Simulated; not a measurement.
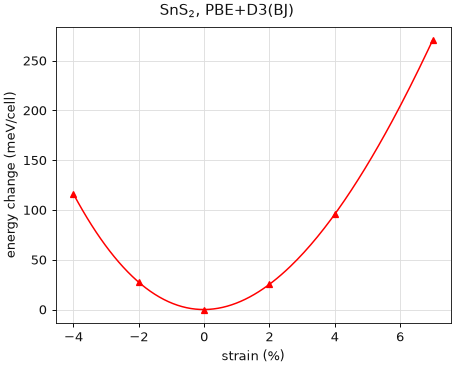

The picture above shows the energy change against strain for SnS₂ (a slab or sheet, periodic in two directions).

Starting cell:
```xyz
3
Lattice="3.6647 0.0000 0.0000 -1.8324 3.1737 0.0000 0.0000 0.0000 31.9126" Properties=species:S:1:pos:R:3 pbc="T T T"
S     0.0000    2.1158   14.4720
Sn    0.0000    0.0000   15.9563
S     1.8323    1.0579   17.4406
```

Computed with an electronic-structure code: a free-standing sheet under strain in its plane, atoms relaxed at each strain, energy counts from the given unstrained cell, the sheet is isolated along c, plane waves with PAW datasets, Γ-centred k mesh. Level: PBE with D3(BJ), no spin polarisation.

- wave cutoff: 420 eV
- k mesh: 12×12×1
- occupations: Gaussian
- smearing width: 0.02 eV
- boundary: isolated
- strain kind: biaxial

Q: Is the starting structure at a minimum along this coordinate?

A: Yes: the energy rises on both sides of the starting structure, which is therefore a minimum along this path.

Limits of the calculation: xc potential rough in thin density.

The computed values:

```
strain (%)  energy change (meV/cell)
        -4                       116
        -2                        27
         0                         0
         2                        25
         4                        96
         7                       271
```

Wall time of the runs with 3 atoms in the input: PBE+D3(BJ) relaxation (5 runs), 17 to 27 s each; PBE+D3(BJ) cell relaxation, 28 s. They ran on one thread of Intel Xeon 6975P-C (Granite Rapids). The times give a sense of scale, and aren't a controlled comparison. The hosts were shared, and the program was a development build.
